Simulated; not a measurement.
## PtS2: molecular dynamics (part 2 of 2)

Continued. System: PtS2 (P-3m1, 12 atoms in the cell). Method: DFT, r2SCAN, plane waves, PAW, no spin polarisation; cutoff 500 eV, 3×3×4 k-mesh, Fermi–Dirac smearing of 0.02 eV. The structure derives from an entry of the Crystallography Open Database. The geometry comes from this level: r2scan-rvv10. It belongs to a series of runs on one base structure; here: NVT, Nosé–Hoover thermostat at 200 K.

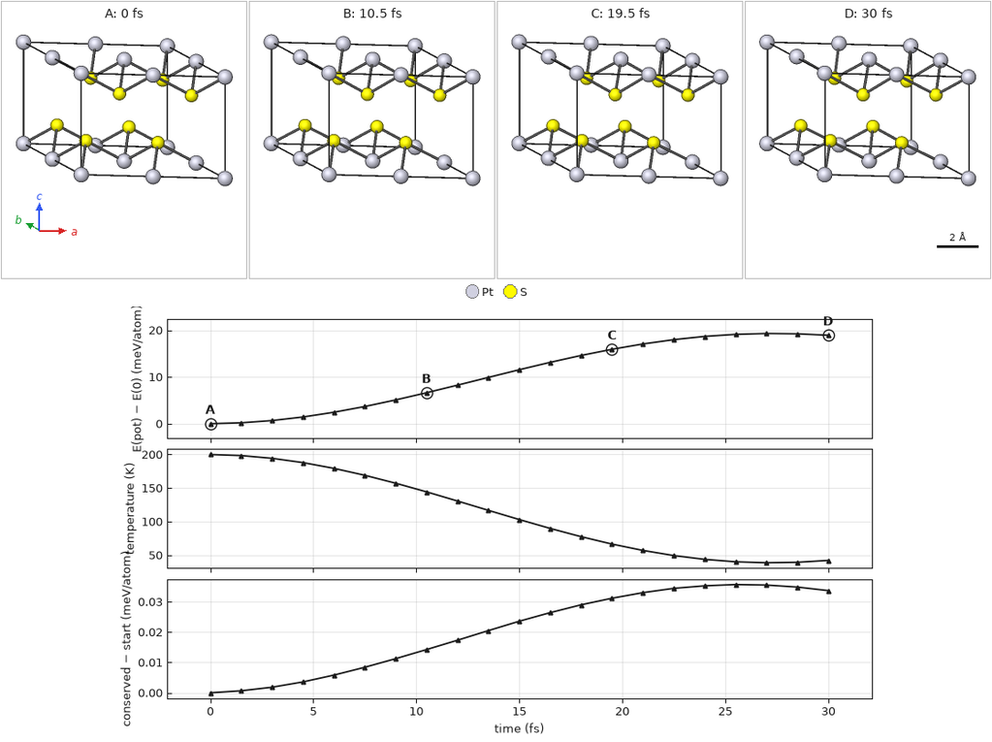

*Frames of the molecular dynamics (ball-and-stick, simulation cell, seen slightly off an axis) above the curves, on which the letters mark them.*

The trajectory kept here has 21 frames over 30 fs. The temperature starts at 200 K, ranges from 39 to 200 K and averages 59 K over the second half. The potential energy ends 18.9 meV/atom above its first value. The conserved quantity stays within 0.036 meV/atom. With the common drift removed, the root-mean-square displacement is 0.05 Å.

```
SCF converged after 2 iterations
Free energy (F): -57398.757815 eV
Harris-Foulkes:  -57398.757815 eV  (|F-HF|=3.64e-11)
Internal energy: -57398.757815 eV  (E = F + TS)
E sigma→0 (E₀):  -57398.757815 eV
Fermi energy:    10.807473 eV
--- Per-component energies (eV) ---
  E_band       = -1402.594018
  E_kinetic    = 3397.376333
  E_local      = -12410.664409  (includes V_loc(G=0)·N_el)
  E_nonlocal   = 1027.240770
  E_hartree    = 4897.089845
  E_xc         = -1733.373240
  E_vxc        = -2105.267568  (∫ρ·V_xc dr)
  E_paw        = -42791.632296  (= ΣΔE_a)
  E_vpaw       = -1227.160191  (= ΣTr[D̂ρ^β])
  E_aug_tail   = 0.000624  (compensation charges beyond the density's cutoff)
  E_vtau       = 121.700627  (kinetic-family band-sum trace: ∫τ·v_τ [+ j·A + Jᵃ·Aᵃ] dr)
  E_ewald      = -9782.991331
  E_core_change = -1.804112  (= ΣΔE_core)
  E_smearing   = -0.000000  (= −TS)
  E_closure    = -0.000000  (closes the sum)
  Σ components = -57398.757815   (vs F -57398.757815, Δ=0.00e0)
--- Forces (eV/Å), atoms counted from 1 ---
  atom   1  Pt     0.62442554     0.12097380    -0.64733784
  atom   2  S      0.10457996     0.81667094    -0.04647060
  atom   3  S      0.11810559     0.05177430     0.73987456
  atom   4  Pt     0.09186977    -0.48849149    -0.95239381
  atom   5  S     -0.10780009     0.24189662     0.56132136
  atom   6  S      0.22350182    -0.78697973     0.59494630
  atom   7  Pt     0.30447821     0.17369248    -0.76295256
  atom   8  S      0.04704185     0.40437320     0.29691422
  atom   9  S     -0.39118023    -0.04010130     0.03387734
  atom  10  Pt    -1.11217623    -0.33028042    -0.25416564
  atom  11  S      0.02844190    -0.60636144    -0.05893723
  atom  12  S      0.06870638     0.44283528     0.49532899
  max |Σ_I F_I| component: 5.53e-6 eV/Å
--- MD trajectory: 20 steps, t = 0.0 → 30.0 fs ---
  final state: T = 42.2 K   F+E_penalty+E_count = -57398.75781480 eV   E_kin = 0.059950 eV
  conserved energy: peak-to-peak 4.278e-4 eV (3.565e-5 eV/atom) over 30.0 fs
```

## Trajectory as extended XYZ (Å, eV, eV/Å), 8 of the 21 frames kept, from step=0 to step=20
```
12
Lattice="7.1052 0.0000 0.0000 -3.5526 6.1533 0.0000 0.0000 0.0000 5.1228" Properties=species:S:1:pos:R:3:forces:R:3 step=0 time_fs=0.0 energy=-57398.98473 temperature=200.0
Pt    0.0000    0.0000    0.0000    0.0000   0.0000   0.0000
S     0.0000    2.0511    1.2257    0.0000   0.0000  -0.0432
S     1.7763    1.0256    3.8972    0.0000   0.0000   0.0432
Pt   -1.7763    3.0767    0.0000    0.0000   0.0000   0.0000
S    -1.7763    5.1278    1.2257    0.0000   0.0000  -0.0432
S     0.0000    4.1022    3.8972    0.0000   0.0000   0.0432
Pt    3.5526    0.0000    0.0000    0.0000   0.0000   0.0000
S     3.5526    2.0511    1.2257    0.0000   0.0000  -0.0432
S     5.3289    1.0256    3.8972    0.0000   0.0000   0.0432
Pt    1.7763    3.0767    0.0000    0.0000   0.0000   0.0000
S     1.7763    5.1278    1.2257    0.0000   0.0000  -0.0432
S     3.5526    4.1022    3.8972    0.0000   0.0000   0.0432
12
Lattice="7.1052 0.0000 0.0000 -3.5526 6.1533 0.0000 0.0000 0.0000 5.1228" Properties=species:S:1:pos:R:3:forces:R:3 step=3 time_fs=4.5 energy=-57398.96751 temperature=187.9
Pt   -0.0049   -0.0033   -0.0001    0.1405  -0.0346  -0.2109
S     0.0013    2.0310    1.2265    0.0579   0.2517  -0.0668
S     1.7722    1.0244    3.8781    0.0248   0.0258   0.2497
Pt   -1.7743    3.0785    0.0076    0.0426  -0.1173  -0.2269
S    -1.7767    5.1238    1.2135   -0.0486   0.0518   0.1031
S    -0.0048    4.1214    3.8837    0.0821  -0.2308   0.2291
Pt    3.5483    0.0009    0.0032    0.0539   0.0751  -0.2260
S     3.5513    2.0425    1.2204    0.0023   0.1070   0.0276
S     5.3360    1.0283    3.8978   -0.1124   0.0038   0.0726
Pt    1.7841    3.0790   -0.0008   -0.2616  -0.0524  -0.0884
S     1.7742    5.1415    1.2273    0.0120  -0.1927  -0.0532
S     3.5542    4.0897    3.8845    0.0065   0.1125   0.1902
12
Lattice="7.1052 0.0000 0.0000 -3.5526 6.1533 0.0000 0.0000 0.0000 5.1228" Properties=species:S:1:pos:R:3:forces:R:3 step=6 time_fs=9.0 energy=-57398.92373 temperature=157.2
Pt   -0.0098   -0.0066   -0.0005    0.2725  -0.0627  -0.4011
S     0.0030    2.0123    1.2270    0.1039   0.4818  -0.0751
S     1.7682    1.0234    3.8605    0.0491   0.0462   0.4315
Pt   -1.7723    3.0802    0.0149    0.0768  -0.2346  -0.4417
S    -1.7774    5.1201    1.2020   -0.0937   0.1058   0.2474
S    -0.0091    4.1393    3.8717    0.1496  -0.4357   0.3824
Pt    3.5440    0.0019    0.0061    0.1072   0.1398  -0.4332
S     3.5499    2.0346    1.2152    0.0061   0.2112   0.1014
S     5.3424    1.0312    3.8988   -0.2149   0.0078   0.0920
Pt    1.7916    3.0812   -0.0017   -0.4936  -0.1080  -0.1652
S     1.7722    5.1540    1.2286    0.0218  -0.3649  -0.0552
S     3.5559    4.0779    3.8730    0.0153   0.2134   0.3166
12
Lattice="7.1052 0.0000 0.0000 -3.5526 6.1533 0.0000 0.0000 0.0000 5.1228" Properties=species:S:1:pos:R:3:forces:R:3 step=9 time_fs=13.5 energy=-57398.86592 temperature=116.8
Pt   -0.0143   -0.0101   -0.0012    0.3897  -0.0751  -0.5551
S     0.0053    1.9966    1.2271    0.1347   0.6708  -0.0718
S     1.7645    1.0227    3.8455    0.0714   0.0598   0.5784
Pt   -1.7701    3.0817    0.0219    0.1008  -0.3415  -0.6309
S    -1.7787    5.1170    1.1919   -0.1291   0.1576   0.3775
S    -0.0125    4.1545    3.8620    0.1997  -0.6027   0.4976
Pt    3.5397    0.0030    0.0086    0.1582   0.1878  -0.6054
S     3.5486    2.0280    1.2107    0.0118   0.3031   0.1719
S     5.3475    1.0340    3.9004   -0.3003   0.0093   0.0999
Pt    1.7986    3.0834   -0.0028   -0.6913  -0.1641  -0.2251
S     1.7703    5.1643    1.2296    0.0283  -0.5036  -0.0523
S     3.5577    4.0674    3.8634    0.0262   0.2986   0.4153
12
Lattice="7.1052 0.0000 0.0000 -3.5526 6.1533 0.0000 0.0000 0.0000 5.1228" Properties=species:S:1:pos:R:3:forces:R:3 step=11 time_fs=16.5 energy=-57398.82726 temperature=89.9
Pt   -0.0171   -0.0124   -0.0020    0.4570  -0.0704  -0.6312
S     0.0073    1.9884    1.2268    0.1461   0.7661  -0.0661
S     1.7622    1.0224    3.8374    0.0845   0.0650   0.6535
Pt   -1.7687    3.0825    0.0261    0.1106  -0.4017  -0.7371
S    -1.7799    5.1155    1.1865   -0.1447   0.1882   0.4502
S    -0.0141    4.1626    3.8571    0.2228  -0.6885   0.5526
Pt    3.5370    0.0038    0.0099    0.1902   0.2082  -0.6941
S     3.5478    2.0246    1.2082    0.0166   0.3530   0.2136
S     5.3499    1.0360    3.9017   -0.3448   0.0076   0.0985
Pt    1.8029    3.0847   -0.0036   -0.8034  -0.2002  -0.2537
S     1.7692    5.1696    1.2300    0.0309  -0.5725  -0.0497
S     3.5589    4.0614    3.8584    0.0343   0.3454   0.4635
12
Lattice="7.1052 0.0000 0.0000 -3.5526 6.1533 0.0000 0.0000 0.0000 5.1228" Properties=species:S:1:pos:R:3:forces:R:3 step=14 time_fs=21.0 energy=-57398.78011 temperature=57.1
Pt   -0.0210   -0.0159   -0.0038    0.5385  -0.0390  -0.6984
S     0.0110    1.9799    1.2262    0.1488   0.8541  -0.0567
S     1.7593    1.0223    3.8286    0.1007   0.0669   0.7290
Pt   -1.7664    3.0834    0.0319    0.1160  -0.4678  -0.8597
S    -1.7826    5.1142    1.1806   -0.1527   0.2239   0.5303
S    -0.0154    4.1714    3.8526    0.2419  -0.7751   0.6032
Pt    3.5331    0.0053    0.0114    0.2340   0.2199  -0.7800
S     3.5466    2.0213    1.2057    0.0254   0.4043   0.2630
S     5.3518    1.0389    3.9043   -0.3896  -0.0006   0.0868
Pt    1.8087    3.0866   -0.0051   -0.9421  -0.2503  -0.2779
S     1.7676    5.1745    1.2305    0.0322  -0.6356  -0.0477
S     3.5610    4.0541    3.8532    0.0469   0.3993   0.5079
12
Lattice="7.1052 0.0000 0.0000 -3.5526 6.1533 0.0000 0.0000 0.0000 5.1228" Properties=species:S:1:pos:R:3:forces:R:3 step=17 time_fs=25.5 energy=-57398.75548 temperature=40.1
Pt   -0.0243   -0.0195   -0.0062    0.5947   0.0250  -0.7041
S     0.0156    1.9765    1.2252    0.1347   0.8709  -0.0498
S     1.7570    1.0226    3.8242    0.1121   0.0623   0.7580
Pt   -1.7640    3.0838    0.0369    0.1098  -0.4981  -0.9324
S    -1.7862    5.1142    1.1779   -0.1405   0.2430   0.5687
S    -0.0152    4.1754    3.8518    0.2421  -0.8082   0.6170
Pt    3.5294    0.0070    0.0120    0.2722   0.2083  -0.8037
S     3.5456    2.0204    1.2047    0.0358   0.4223   0.2920
S     5.3513    1.0419    3.9074   -0.4054  -0.0166   0.0648
Pt    1.8136    3.0882   -0.0068   -1.0453  -0.2940  -0.2782
S     1.7662    5.1756    1.2307    0.0311  -0.6470  -0.0505
S     3.5633    4.0492    3.8511    0.0588   0.4322   0.5184
12
Lattice="7.1052 0.0000 0.0000 -3.5526 6.1533 0.0000 0.0000 0.0000 5.1228" Properties=species:S:1:pos:R:3:forces:R:3 step=20 time_fs=30.0 energy=-57398.75781 temperature=42.2
Pt   -0.0270   -0.0230   -0.0094    0.6244   0.1210  -0.6473
S     0.0211    1.9785    1.2238    0.1046   0.8167  -0.0465
S     1.7553    1.0233    3.8244    0.1181   0.0518   0.7399
Pt   -1.7614    3.0837    0.0409    0.0919  -0.4885  -0.9524
S    -1.7906    5.1158    1.1787   -0.1078   0.2419   0.5613
S    -0.0136    4.1745    3.8548    0.2235  -0.7870   0.5949
Pt    3.5260    0.0088    0.0119    0.3045   0.1737  -0.7630
S     3.5448    2.0220    1.2054    0.0470   0.4044   0.2969
S     5.3483    1.0447    3.9109   -0.3912  -0.0401   0.0339
Pt    1.8174    3.0895   -0.0088   -1.1122  -0.3303  -0.2542
S     1.7650    5.1727    1.2305    0.0284  -0.6064  -0.0589
S     3.5661    4.0470    3.8521    0.0687   0.4428   0.4953
```

This output came from the following input.

## Input file
```yaml
crystal:
  lattice:
    - [7.1052481869, 0.0, 0.0]
    - [-3.5526240935, 6.1533254301, 0.0]
    - [0.0, 0.0, 5.1228306381]
  atoms:
    - { symbol: Pt, position: [0.0, 0.0, 0.0] }
    - { symbol: S, position: [0.1666666667, 0.3333333333, 0.2392542164] }
    - { symbol: S, position: [0.3333333333, 0.1666666667, 0.7607457836] }
    - { symbol: Pt, position: [0.0, 0.5, 0.0] }
    - { symbol: S, position: [0.1666666667, 0.8333333333, 0.2392542164] }
    - { symbol: S, position: [0.3333333333, 0.6666666667, 0.7607457836] }
    - { symbol: Pt, position: [0.5, 0.0, 0.0] }
    - { symbol: S, position: [0.6666666667, 0.3333333333, 0.2392542164] }
    - { symbol: S, position: [0.8333333333, 0.1666666667, 0.7607457836] }
    - { symbol: Pt, position: [0.5, 0.5, 0.0] }
    - { symbol: S, position: [0.6666666667, 0.8333333333, 0.2392542164] }
    - { symbol: S, position: [0.8333333333, 0.6666666667, 0.7607457836] }
kpoints:
  mp_grid: { grid: [3, 3, 4] }
hamiltonian:
  xc: r2scan
scf:
  occupations: { method: fermi_dirac, width: 0.02 }
md:
  ensemble: nvt_nose_hoover
  temperature: 200
  timestep: 1.5
  n_steps: 20
  initial_velocities: maxwell_boltzmann
  seed: 2660
```

Run as:
```bash
dft run input.yaml --threads 4 --pin off --max-ram 3686MiB --backend cpu --events-out ev --progress --plain --runs-dir out
```

## Results in brief

- outcome: finished
- mean temperature over the second half: 59 K
- trajectory: 20 steps, 30 fs
- ensemble: nvt_nose_hoover
- temperature in the input: 200 K
- time step: 1.5 fs
- space group of the start (tolerance 0.01 Å): P-3m1 (164)
- electrons treated: 120
- potential energy (free energy of the electrons) (last step): −57398.7578 eV
- Fermi energy (last step): 10.807 eV
- largest force (length of the vector) (last step): 1.188 eV/Å
- hardware: 4 threads of Arm Neoverse V2, 24 GiB of memory available, shared host
- wall time: 2.8 min (CPU time 11 min)
- peak memory: 1.4 GiB

## Notes

Spin–orbit coupling is left out, which matters for Pt. So short a trajectory is not equilibrated. The mean temperature stays far from the 200 K of the thermostat over the second half: the run isn't equilibrated.
